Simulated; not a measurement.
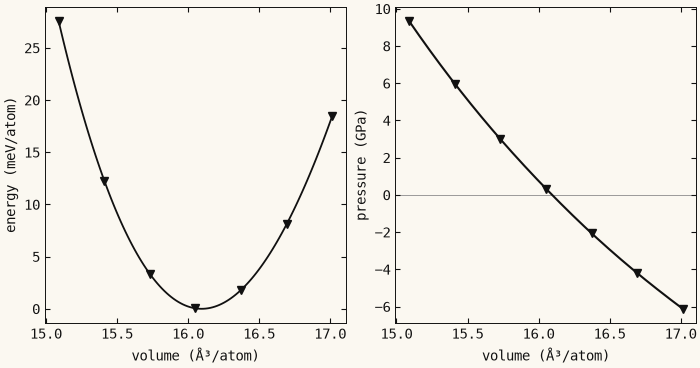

Plotted: energy and pressure against volume for TaGa₃, space group I4/mmm (No. 139).

Cell as given: a = 5.212 Å, b = 5.212 Å, c = 5.212 Å, α = 137.36°, β = 137.36°, γ = 61.89°; 4 atoms.

How it was computed, with an electronic-structure code: plane-wave DFT, no spin polarisation; energies at scaled volumes of the given cell, shape and fractions fixed, counted from the fit's minimum, third-order Birch-Murnaghan fit. Level: PBE.

k mesh 10×10×10; occupations Fermi–Dirac; smearing width 0.05 eV; potentials built-in PAW; wave cutoff 420 eV; density cutoff 1680 eV.

Question: Give the fitted equation-of-state parameters.

Answer: A third-order Birch–Murnaghan fit gives V0 = 16.09 Å³/atom, B0 = 125 GPa and B′ = 4.5.

Question: What does the pressure do across the range?

Answer: It falls from 9.34 GPa at volume 15.09 Å³/atom to −6.12 GPa at 17.02 Å³/atom, and changes sign near 16.10 Å³/atom.

Limits of the calculation: the atomic fractions, and in a volume scan the shape, are frozen while scaling, which makes layered, chain and framework solids too stiff.

The computed values:

```
volume (Å³/atom)  energy (meV/atom)  pressure (GPa)
           15.09              27.57            9.34
           15.41              12.29            5.98
           15.73               3.35            3.00
           16.05               0.05            0.34
           16.37               1.81           -2.06
           16.69               8.12           -4.20
           17.02              18.50           -6.12
```

The PBE equation of state behind this (4 atoms in its input) took 61 s of wall time on 2 threads of Intel Xeon at 2.7 GHz. The host was shared, and the program was a development build.
